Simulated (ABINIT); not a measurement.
## Optical-spectrum calculation, with input and output: Tl (part 1 of 2)

- system: Tl (P6₃/mmc, 2 atoms in the cell)
- method: Kohn-Sham DFT of a periodic cell, PBE, SG15 NC PBE v1.2, no spin polarisation (ABINIT 10.8.3)

The structure derives from an entry of the Crystallography Open Database.

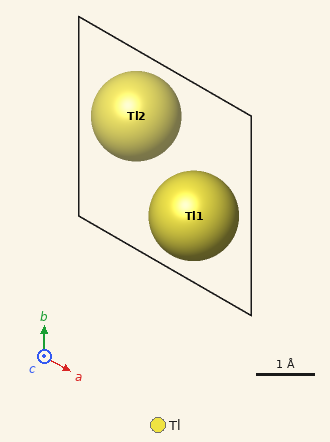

The input geometry (spheres-only view of the cell of the calculation, along the c axis; atoms are numbered from 1 in the order of the input). An atom can appear more than once, as a periodic image.

**The input**
```
# Datasets
ndtset 3

# Pseudopotentials
pp_dirpath "./"
pseudos "Tl_ONCV_PBE-1.2.upf"

# Structure
acell 6.5308934867 6.5308934867 10.4407368386
rprim
     1.0000000000     0.0000000000     0.0000000000
    -0.5000000000     0.8660254038     0.0000000000
     0.0000000000     0.0000000000     1.0000000000
ntypat 1
znucl 81
natom 2
typat 1 1
xred
            2/3            1/3            3/4
            1/3            2/3            1/4

# Plane-wave basis
ecut 18.0

# k points
ngkpt 16 16 8
nshiftk 1
shiftk 0.0 0.0 0.5
istwfk *1

# Exchange and correlation
ixc 11

# Bands and occupations
occopt 3
tsmear 0.136 eV

# SCF cycle
nstep 80

# Output
iomode 3
prteig 0
prtebands 0

# Dataset 1: ground state
nband1 17
tolvrs1 1.0e-12
prtden1 1
prtwf1 0
kptopt1 1

# Dataset 2: empty bands at fixed density
iscf2 -3
getden2 1
nband2 29
nbdbuf2 4
tolwfr2 1.0e-12
nstep2 120
prtden2 0
kptopt2 1

# Dataset 3: wave functions and velocity matrix elements in the full zone
optdriver3 8
wfk_task3 "wfk_optics_fullbz"
getwfk3 2
nband3 25
kptopt3 1
prtevk3 1
inclvkb3 2
```

**File optic.abi**
```
&FILES
 ddkfile_1 = 'runo_DS3_1_EVK.nc',
 ddkfile_2 = 'runo_DS3_2_EVK.nc',
 ddkfile_3 = 'runo_DS3_3_EVK.nc',
 wfkfile = 'runo_DS3_WFK.nc'
/
&PARAMETERS
 broadening = 0.007350,
 domega = 0.002,
 maxomega = 0.8,
 scissor = 0.000000,
 tolerance = 0.002
/
&COMPUTATIONS
 num_lin_comp = 2,
 lin_comp = 11,33,
 num_nonlin_comp = 0
/
```

Hardware: 1 thread of Intel Xeon (Granite Rapids), 16 GiB of memory available, shared host.

Run as:
```bash
abinit run.abi > log 2>&1
optic optic.abi > optic.log 2>&1
```

**What the program printed**
```
.Version 10.8.3 of ABINIT
 DATASET    1 : space group P6_3/m m c (#194); Bravais hP (primitive hexag.)
================================================================================
 Values of the parameters that define the memory need for DATASET  1.
     intxc =       0    ionmov =       0      iscf =       7    lmnmax =       8
     lnmax =       8     mgfft =      40  mpssoang =       4    mqgrid =    3001
     natom =       2  nloc_mem =       1    nspden =       1   nspinor =       1
    nsppol =       1      nsym =      24    n1xccc =       0    ntypat =       1
    occopt =       3   xclevel =       2
       mpw =        1424          nfft =       29160          nkpt =         120
================================================================================
================================================================================

 DATASET    2 : space group P6_3/m m c (#194); Bravais hP (primitive hexag.)
================================================================================
 Values of the parameters that define the memory need for DATASET  2.
     intxc =       0    ionmov =       0      iscf =      -3    lmnmax =       8
     lnmax =       8     mgfft =      40  mpssoang =       4    mqgrid =    3001
     natom =       2  nloc_mem =       1    nspden =       1   nspinor =       1
    nsppol =       1      nsym =      24    n1xccc =       0    ntypat =       1
    occopt =       3   xclevel =       2
       mpw =        1424          nfft =       29160          nkpt =         120
================================================================================
================================================================================

 DATASET    3 : space group P6_3/m m c (#194); Bravais hP (primitive hexag.)
================================================================================
 Values of the parameters that define the memory need for DATASET  3.
     intxc =       0    ionmov =       0      iscf =       7    lmnmax =       8
     lnmax =       8     mgfft =      40  mpssoang =       4    mqgrid =    3001
     natom =       2  nloc_mem =       1    nspden =       1   nspinor =       1
    nsppol =       1      nsym =      24    n1xccc =       0    ntypat =       1
    occopt =       3   xclevel =       2
       mpw =        1424          nfft =       29160          nkpt =         120
================================================================================
================================================================================

--------------------------------------------------------------------------------
------------- Echo of variables that govern the present computation ------------
--------------------------------------------------------------------------------
 -outvars: echo values of preprocessed input variables --------
            acell      6.5308934867E+00  6.5308934867E+00  1.0440736839E+01 Bohr
              amu      2.04383300E+02
             ecut      1.80000000E+01 Hartree
           getden1          0
           getden2          1
           getden3          0
           getwfk1          0
           getwfk2          0
           getwfk3          2
             iscf1          7
             iscf2         -3
             iscf3          7
              ixc          11
           jdtset        1    2    3
                       outvar_i_n : Printing only first  50 k-points.
         kptrlatt       16    0    0      0   16    0      0    0    8
          kptrlen      8.35258947E+01
            natom           2
            nband1         17
            nband2         29
            nband3         25
           nbdbuf1          0
           nbdbuf2          4
           nbdbuf3          0
           ndtset           3
            ngfft          27      27      40
             nkpt         120
            nstep1         80
            nstep2        120
            nstep3         80
             nsym          24
           ntypat           1
                       prtocc : prtvol=0, do not print more k-points.
                       prtocc : prtvol=0, do not print more k-points.
                       prtocc : prtvol=0, do not print more k-points.
           occopt           3
        optdriver1          0
        optdriver2          0
        optdriver3          8
           prtden1          1
           prtden2          0
           prtden3          1
        prtebands           0
           prteig           0
           prtevk1          0
           prtevk2          0
           prtevk3          1
            prtwf1          0
            prtwf2          1
            prtwf3          1
            rprim      1.0000000000E+00  0.0000000000E+00  0.0000000000E+00
                      -5.0000000000E-01  8.6602540380E-01  0.0000000000E+00
                       0.0000000000E+00  0.0000000000E+00  1.0000000000E+00
           shiftk      0.00000000E+00  0.00000000E+00  5.00000000E-01
          spgroup         194
           tolvrs1     1.00000000E-12
           tolvrs2     0.00000000E+00
           tolvrs3     0.00000000E+00
           tolwfr1     0.00000000E+00
           tolwfr2     1.00000000E-12
           tolwfr3     0.00000000E+00
           tsmear      4.99790782E-03 Hartree
            typat      1  1
         wfk_task1          0
         wfk_task2          0
         wfk_task3          7
                       outvars : Printing only first  50 k-points.
           xangst      1.7279999988E+00  9.9766126450E-01  4.1437499972E+00
                      -2.9895073548E-16  1.9953225290E+00  1.3812499991E+00
            xcart      3.2654467433E+00  1.8853065563E+00  7.8305526290E+00
                      -5.6493501519E-16  3.7706131127E+00  2.6101842096E+00
             xred      6.6666666667E-01  3.3333333333E-01  7.5000000000E-01
                       3.3333333333E-01  6.6666666667E-01  2.5000000000E-01
            znucl       81.00000

================================================================================

 chkinp: Checking input parameters for consistency, jdtset=   1.

 chkinp: Checking input parameters for consistency, jdtset=   2.

 chkinp: Checking input parameters for consistency, jdtset=   3.

================================================================================
== DATASET  1 ==================================================================

--- !DatasetInfo
iteration_state: {dtset: 1, }
dimensions: {natom: 2, nkpt: 120, mband: 17, nsppol: 1, nspinor: 1, nspden: 1, mpw: 1424, }
cutoff_energies: {ecut:  18.0, pawecutdg:  -1.0, }
electrons: {nelect:   2.60000000E+01, charge:   0.00000000E+00, occopt:   3.00000000E+00, tsmear:   4.99790782E-03, }
meta: {optdriver: 0, ionmov: 0, optcell: 0, iscf: 7, paral_kgb: 0, }
...

 Exchange-correlation functional for the present dataset will be:
  GGA: Perdew-Burke-Ernzerhof functional - ixc=11
  J.P.Perdew, K.Burke, M.Ernzerhof, PRL 77, 3865 (1996)

 Real(R)+Recip(G) space primitive vectors, cartesian coordinates (Bohr,Bohr^-1):
 R(1)=  6.5308935  0.0000000  0.0000000  G(1)=  0.1531184  0.0884030  0.0000000
 R(2)= -3.2654467  5.6559197  0.0000000  G(2)=  0.0000000  0.1768059  0.0000000
 R(3)=  0.0000000  0.0000000 10.4407368  G(3)=  0.0000000  0.0000000  0.0957787
 Unit cell volume ucvol=  3.8566212E+02 bohr^3
 Angles (23,13,12)=  9.00000000E+01  9.00000000E+01  1.20000000E+02 degrees

 getcut: wavevector=  0.0000  0.0000  0.0000  ngfft=  27  27  40
         ecut(hartree)=     18.000   => boxcut(ratio)=   2.00598

--- Pseudopotential description ------------------------------------------------
- pspini: atom type   1  psp file is ./Tl_ONCV_PBE-1.2.upf
  81.00000  13.00000  150105                  znucl, zion, pspdat
12 -101130 3 -1 602                           pspcod,pspxc,lmax,lloc,mmax
     nproj     2     2     2     2

   3.35362325E+03                                ecore*ucvol(ha*bohr**3)
--------------------------------------------------------------------------------

================================================================================

--- !BeginCycle
iteration_state: {dtset: 1, }
solver: {iscf: 7, nstep: 80, nline: 4, wfoptalg: 0, }
tolerances: {tolvrs: 1.00E-12, }
...

     iter   Etot(hartree)      deltaE(h)  residm     vres2
 ETOT  1  -95.873744491604    -9.587E+01 1.154E-01 2.785E+00
 ETOT  2  -95.921445674885    -4.770E-02 3.931E-03 2.511E-02
 ETOT  3  -95.921458071277    -1.240E-05 9.594E-04 2.825E-03
 ETOT  4  -95.921458793613    -7.223E-07 1.299E-03 9.358E-05
 ETOT  5  -95.921458824368    -3.075E-08 7.297E-04 4.425E-06
 ETOT  6  -95.921458826088    -1.720E-09 4.936E-04 4.610E-08
 ETOT  7  -95.921458826097    -9.550E-12 3.733E-04 8.756E-10
 ETOT  8  -95.921458826098    -8.100E-13 4.216E-04 3.479E-12
 ETOT  9  -95.921458826098    -2.842E-14 1.910E-04 2.720E-14

 At SCF step    9       vres2   =  2.72E-14 < tolvrs=  1.00E-12 =>converged.

 Cartesian components of stress tensor (hartree/bohr^3)
  sigma(1 1)= -1.10895974E-04  sigma(3 2)=  0.00000000E+00
  sigma(2 2)= -1.10895975E-04  sigma(3 1)=  0.00000000E+00
  sigma(3 3)= -1.02636199E-04  sigma(2 1)=  0.00000000E+00

--- !ResultsGS
iteration_state: {dtset: 1, }
comment   : Summary of ground state results
lattice_vectors:
- [  6.5308935,   0.0000000,   0.0000000, ]
- [ -3.2654467,   5.6559197,   0.0000000, ]
- [  0.0000000,   0.0000000,  10.4407368, ]
lattice_lengths: [   6.53089,    6.53089,   10.44074, ]
lattice_angles: [ 90.000,  90.000, 120.000, ] # degrees, (23, 13, 12)
lattice_volume:   3.8566212E+02
convergence: {deltae: -2.842E-14, res2:  2.720E-14, residm:  1.910E-04, diffor: null, }
etotal    :  -9.59214588E+01
entropy   :   0.00000000E+00
fermie    :   8.94945656E-02
cartesian_stress_tensor: # hartree/bohr^3
- [ -1.10895974E-04,   0.00000000E+00,   0.00000000E+00, ]
- [  0.00000000E+00,  -1.10895975E-04,   0.00000000E+00, ]
- [  0.00000000E+00,   0.00000000E+00,  -1.02636199E-04, ]
pressure_GPa:   3.1817E+00
xred      :
- [  6.6667E-01,   3.3333E-01,   7.5000E-01, Tl]
- [  3.3333E-01,   6.6667E-01,   2.5000E-01, Tl]
cartesian_forces: # hartree/bohr
- [  4.12293544E-29,  -2.38037789E-29,  -0.00000000E+00, ]
- [ -4.12293544E-29,   2.38037789E-29,  -0.00000000E+00, ]
force_length_stats: {min:   4.76075578E-29, max:   4.76075578E-29, mean:   4.76075578E-29, }
...
```
